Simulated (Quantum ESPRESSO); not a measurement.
## A series of single points on TiW

System: TiW (Cmmm, 2 atoms in the cell).
Method: Kohn-Sham DFT of a periodic cell, r2SCAN, SG15 PBE 1.2, no spin polarisation (Quantum ESPRESSO 7.5).

The 7 runs differ only in the geometry, by an even scaling of the cell at fixed fractional positions. The structure derives from a Materials Project entry.

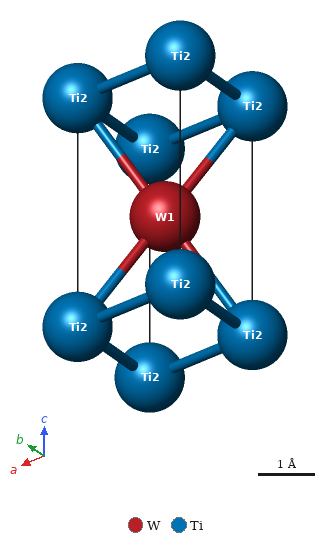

Figure 1. The structure of run 4 (ball-and-stick view of the cell of the calculation, seen at an oblique angle; atoms are numbered from 1 in the order of the input). An atom can appear more than once, as a periodic image.

### Input of run 4
```
&CONTROL
  calculation = 'scf'
  prefix = 'pwscf'
  outdir = './tmp'
  pseudo_dir = './pseudo'
  tprnfor = .true.
  tstress = .true.
  disk_io = 'nowf'
/
&SYSTEM
  ibrav = 0
  nat = 2
  ntyp = 2
  ecutwfc = 75
  nbnd = 28
  input_dft = 'r2scan'
  occupations = 'smearing'
  smearing = 'fd'
  degauss = 0.00367493
  nosym = .true.
  nr1 = 32
  nr2 = 32
  nr3 = 48
/
&ELECTRONS
  conv_thr = 1d-08
  electron_maxstep = 120
  mixing_beta = 0.5
/
ATOMIC_SPECIES
W    183.8400 W_ONCV_PBE-1.2.upf
Ti    47.8670 Ti_ONCV_PBE-1.2.upf
CELL_PARAMETERS angstrom
   1.5937252200   -2.2546343387    0.0000000000
   1.5937252200    2.2546343387    0.0000000000
   0.0000000000    0.0000000000    4.4681168022
ATOMIC_POSITIONS crystal
W      0.5000000000    0.5000000000    0.5000000000
Ti     0.0000000000    0.0000000000    0.0000000000
K_POINTS automatic
6 6 3 0 0 0
```

Command:
```bash
OMP_NUM_THREADS=1 mpirun -n 2 pw.x -nk 2 -in pw.in > pw.out
```

Run 6 differs from it as follows:
```diff
-   1.5937252200   -2.2546343387    0.0000000000
-   1.5937252200    2.2546343387    0.0000000000
-   0.0000000000    0.0000000000    4.4681168022
+   1.6146976937   -2.2843039824    0.0000000000
+   1.6146976937    2.2843039824    0.0000000000
+   0.0000000000    0.0000000000    4.5269145555
```

### Results, with one run withheld

| run | volume per atom (Å³) | free energy per atom, from the lowest run given (meV) | pressure (GPa) |
| --- | --- | --- | --- |
| 1 | 15.092 | 12.24 | 7.66 |
| 2 | 15.413 | 1.61 | 2.93 |
| 3 | 15.734 | 0.00 | −1.34 |
| 4 | 16.055 | 6.59 | −5.24 |
| 5 | 16.376 | 20.68 | −8.82 |
| 6 | 16.697 | ? | ? |
| 7 | 17.018 | 68.78 | −15.06 |

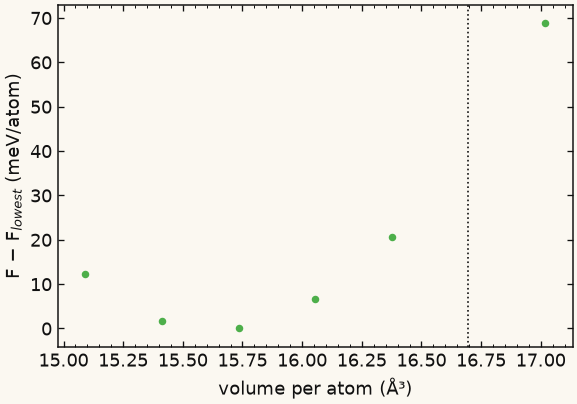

Figure 2. Free energy per atom of the runs given; the dotted line marks run 6.

Estimate the energy of run 6 from the others.

A cubic polynomial in V^(−2/3) (the Birch–Murnaghan form), fitted to the 6 runs given, misses them by under 0.01 meV per atom. With x = V^(−2/3) − 0.15797 Å⁻², it reads F = 3.0275 − 3495.5 x + 8.897e+05 x² − 1.4325e+06 x³ (meV per atom). At run 6 it gives 41.61 meV per atom, and the run itself gives 41.60. The slope of the fit gives a pressure −dF/dV of −12.05 GPa there, and the run prints −12.08 GPa. The fit has its minimum at 15.633 Å³ per atom, where V d²F/dV² gives 205 GPa. Cell shape and fractional positions are held, so this is the stiffness under even scaling; the relaxed bulk modulus wasn't computed.

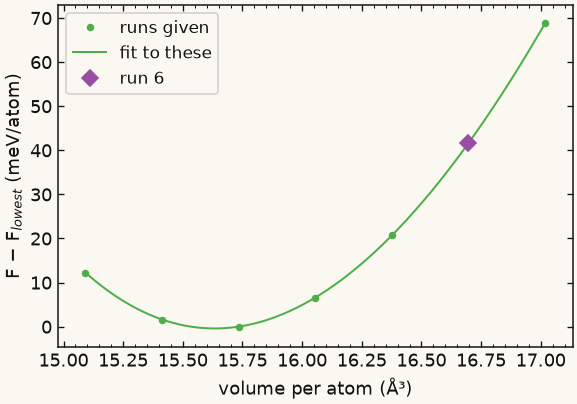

Figure 3. The fit and the withheld run.

### Some lines of the output (run 6)
```
[...]
     total energy              =    -658.18716807 Ry
     total energy              =    -658.19313245 Ry
     total energy              =    -658.19662346 Ry
     total energy              =    -658.19679778 Ry
     total energy              =    -658.19687875 Ry
     total energy              =    -658.19687838 Ry
     total energy              =    -658.19687859 Ry
     total energy              =    -658.19687878 Ry
     total energy              =    -658.19687883 Ry
     the Fermi energy is    22.9816 ev
!    total energy              =    -658.19687883 Ry
     The total energy is F=E-TS. E is the sum of the following terms:
     Computing stress (Cartesian axis) and pressure
          total   stress  (Ry/bohr**3)                   (kbar)     P=     -120.81
```

Notes: Further notes kept with the run: potentials made for another functional. Notes on the run: SCF correction compared to forces is large. Points of doubt noted for this run: coarse mesh; potentials made for another functional. Spin–orbit coupling is left out, which matters for W.

Run times: 7 timed runs behind this (r2SCAN single point; inputs of 2 atoms) took 86 s to 1.8 min of wall time each (median 1.7 min), on 2 MPI ranks of Arm Neoverse V1. The hosts were shared with other jobs.
